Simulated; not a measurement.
Start from this file.

```yaml
crystal:
  lattice:
    - [2.13602, 1.23324, -0.00901]
    - [-2.13602, 1.23324, 0.00901]
    - [0.07340, 0.00000, 12.78928]
  atoms:
    - { symbol: C, position: [0.33333, 0.66667, 0.00000] }
    - { symbol: C, position: [0.00000, 0.00000, 0.33333] }
    - { symbol: C, position: [0.66667, 0.33333, 0.00000] }
    - { symbol: C, position: [0.33333, 0.66667, 0.33333] }
    - { symbol: C, position: [0.66667, 0.33333, 0.66667] }
    - { symbol: C, position: [0.00000, 0.00000, 0.66667] }
```

**What does this file describe?**

The element is carbon. Within 0.01 Å the space group is R-3m (No. 166), rhombohedral (trigonal R). The cell holds six atoms. The coordination shell of C holds three C in a trigonal planar arrangement at 1.42 Å. The contacts within bonding distance build C layers parallel to (001).

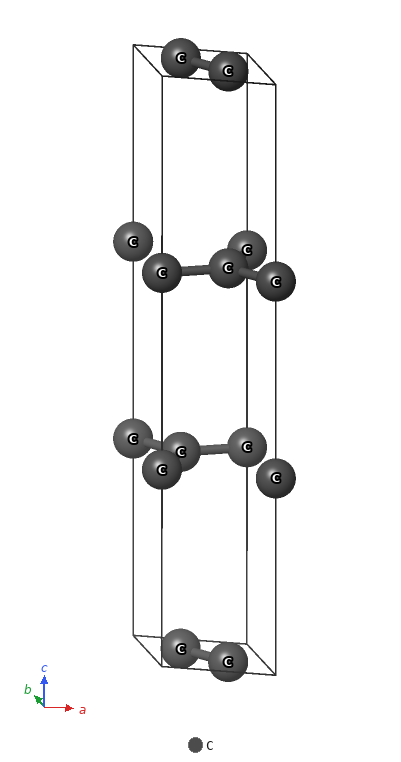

A ball-and-stick rendering, viewed slightly off an axis. The frame is the drawn cell (a repeat of the simulation cell); atoms at its boundary are shown with their periodic copies. Colours: carbon dark grey.

The cell started as a structure based on an entry of the Materials Project. Atoms and cell were optimised with DFT PBE, scalar-relativistic, plane waves, PAW.

Cost: a run of the PBE cell relaxation behind this (2 atoms in its input) needed 41 s (wall time) on one thread of AMD EPYC 9R45 (Zen 5), with a peak memory of 0.44 GiB. Launch command: `dft run input.yaml --threads 1 --pin off --max-ram 2560MiB --backend cpu --events-out ev --progress --plain --runs-dir out`. The host was shared, so the time is rough. The program was a development build.
